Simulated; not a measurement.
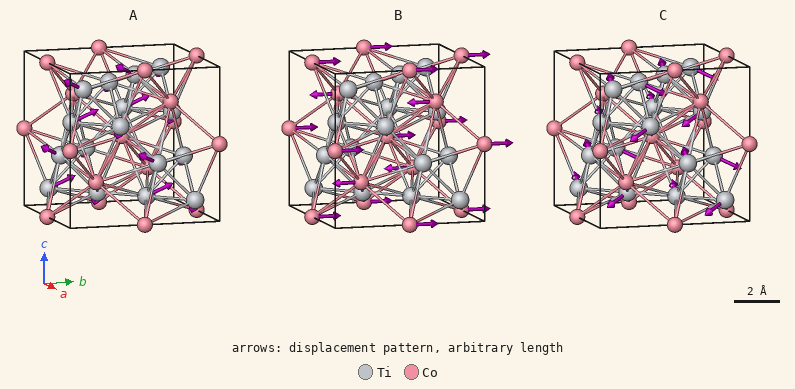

Modes of crystalline Ti₂Co at 1.02 times its rest volume, space group Fd-3m (No. 227), at the zone centre (one member of each degenerate set). Displacements are drawn as purple arrows; their common scale and sign are arbitrary. A ball-and-stick model of the conventional cell (4 times the calculation's cell), seen slightly off an axis. Lengths and directions refer to the drawn axes.

Theory: DFT PBEsol, scalar-relativistic, plane waves, PAW.

The frequencies depend somewhat on the k-mesh and the smearing.

> Which are infrared-active and which Raman-active?

A is T₁u, infrared-active by symmetry (261 cm⁻¹). B is T₂g, Raman-active by symmetry (113 cm⁻¹). C is T₂u, silent by symmetry (neither infrared- nor Raman-active) (142i cm⁻¹). The crystal has a centre of inversion, so no mode is both. In a metal the free carriers screen the infrared response.

Cost: the PBEsol phonon run behind this needed 13 min of wall time on 2 threads of Intel Xeon Platinum 8488C (Sapphire Rapids), with a peak memory of 4.5 GiB. The host was shared, and the program was a development build.
